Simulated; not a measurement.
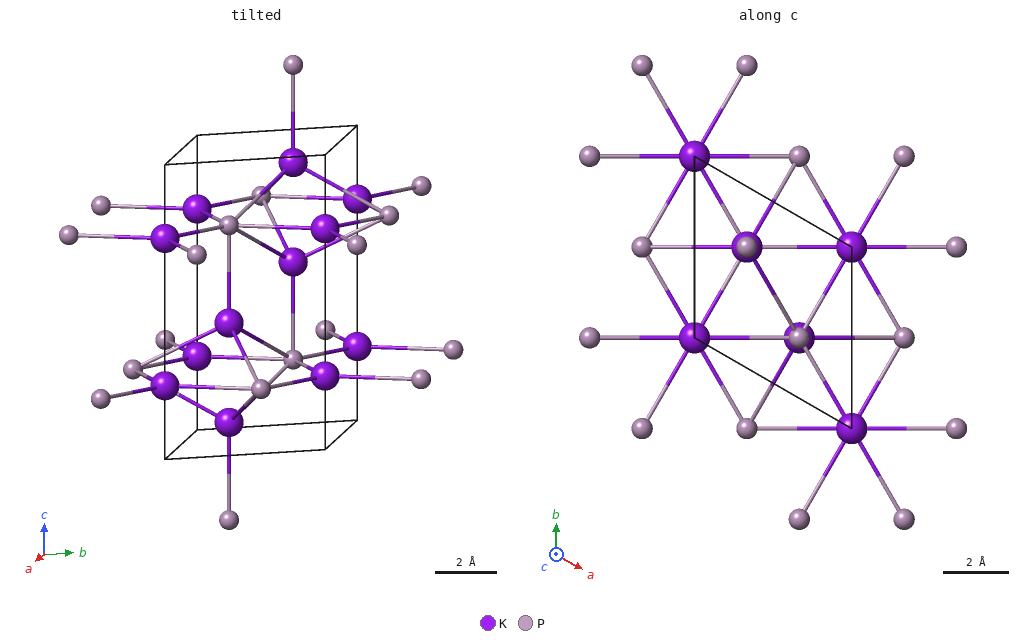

Figure: ball-and-stick view slightly off an axis and along the c axis. The conventional unit cell is drawn as a box. Some neighbours outside the box are added. Cell: a = 5.638 Å, b = 5.638 Å, c = 9.963 Å, α = 90.00°, β = 90.00°, γ = 120.00°.

In words:

- The material is K3P.
- Space group P6_3/mmc (No. 194), lattice primitive hexagonal.
- The cell has 8 atoms, namely 6 K, 2 P.
- P is coordinated by eleven K at about 3.3 to 3.7 Å.
- The bonds build a three-dimensional framework.

The structure was taken from a structure listed in the Materials Project. Earlier steps of the study may have refined or changed the cell and positions. It was run through an electronic-structure code as a DFT input.

Run time: the r2SCAN+rVV10 single point behind this (8 atoms in its input) took 20 s of wall time on 2 threads of AMD EPYC 7R13 (Zen 3), with a peak memory of 1.8 GiB. The host was shared with other jobs. The program was a development build.
